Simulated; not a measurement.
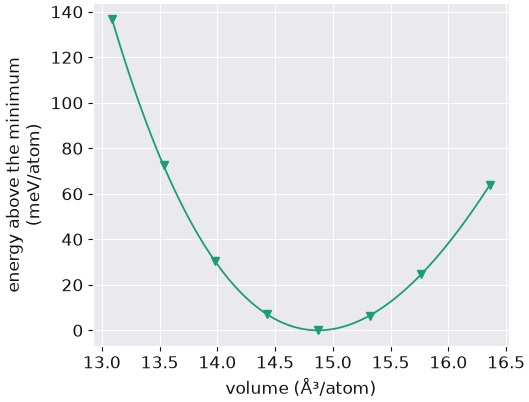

The picture above shows the energy above the minimum against volume for BaZrO₃, space group Pm-3m (No. 221).

Cell as given: a = 4.205 Å, b = 4.205 Å, c = 4.205 Å, α = 90.00°, β = 90.00°, γ = 90.00°; 5 atoms.

Method: third-order Birch-Murnaghan fit to density functional energies at scaled volumes of the given relaxed cell, shape and atoms relaxed at each volume (as far as symmetry leaves them free); energies count from the fitted minimum; plane waves with PAW datasets, Γ-centred k mesh. Level: r2SCAN, no spin polarisation.

| setting | value |
| --- | --- |
| wave cutoff | 500 eV |
| k mesh | 6×6×6 |
| occupations | Gaussian |
| smearing width | 0.02 eV |

Give the fitted equation-of-state parameters.

Answer. A third-order Birch–Murnaghan fit gives V0 = 14.87 Å³/atom, B0 = 163 GPa and B′ = 4.4.

The computed values:

```csv
volume (Å³/atom),energy above the minimum (meV/atom)
13.088,136.8
13.534,72.5
13.980,30.4
14.426,7.1
14.872,0.0
15.319,6.5
15.765,24.6
16.360,64.0
```

Wall-clock times with 5 atoms in the input, where recorded: r2SCAN single point (7 runs), 6.3 to 7.2 s each; r2SCAN cell relaxation, 27 s. They ran on 2 threads of AMD EPYC (Zen 3). Each time covers all that its run computed. The hosts were shared with other jobs. The program was a development build.
